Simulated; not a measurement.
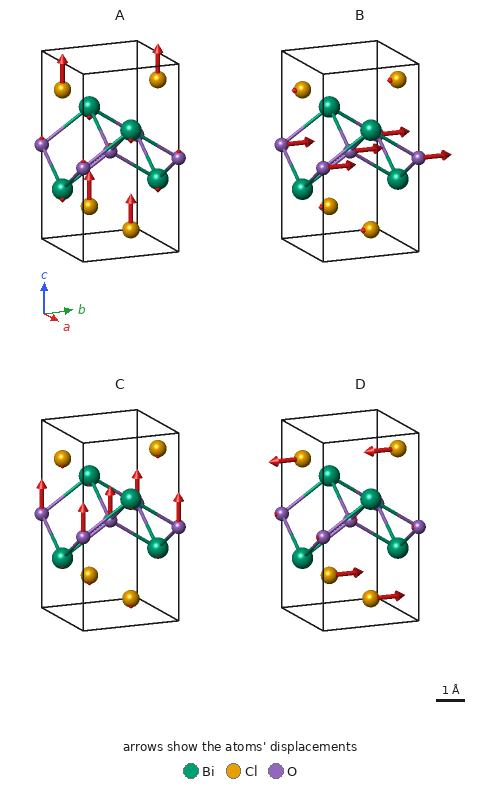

Four optical modes of solid BiClO at the zone centre, in no order (one member of each degenerate set). Displacements are drawn as red arrows; their common scale and sign are arbitrary. A ball-and-stick model of the cell of the calculation, seen slightly off an axis. Only the shorter bonds are drawn.

Method: DFT LDA, scalar-relativistic, plane waves, PAW. (plane-wave cutoff 420 eV; k-point mesh 6 × 6 × 4; occupations fixed; no spin polarisation)

Frequencies are those without the non-analytic (LO–TO) term.

> Rank the modes by frequency, softest first.

A (133 cm⁻¹), D (156 cm⁻¹), B (302 cm⁻¹), C (476 cm⁻¹). A, A₂u: The Cl and O sublattices move against the Bi sublattice, along c; the kinetic energy is shared as Cl 84 %, Bi 16 %. D, E_g: The Bi atoms hardly move; all motion is along b; atoms of one kind move against one another, with no net shift of any sublattice. B, E_u: The Bi atoms hardly move; the O sublattice moves against the Cl sublattice, along b; it stretches the shortest Bi–O bonds (2.30 Å); the kinetic energy is shared as O 92 %, Cl 5 %, Bi 3 %. C, A₂u: The O sublattice moves against the Cl and Bi sublattices, along c; the kinetic energy is shared as O 93 %, Bi 4 %, Cl 3 %.

Timing: the LDA phonon run behind this took 18 min of wall time on 2 threads of Intel Xeon at 2.5 GHz (Skylake/Cascade Lake), with a peak memory of 1.5 GiB. Launch command: `dft run input.yaml --threads 2 --pin off --max-ram 6144MiB --backend cpu --events-out ev --progress --plain --runs-dir out`. The host was shared with other jobs. The program was a development build.
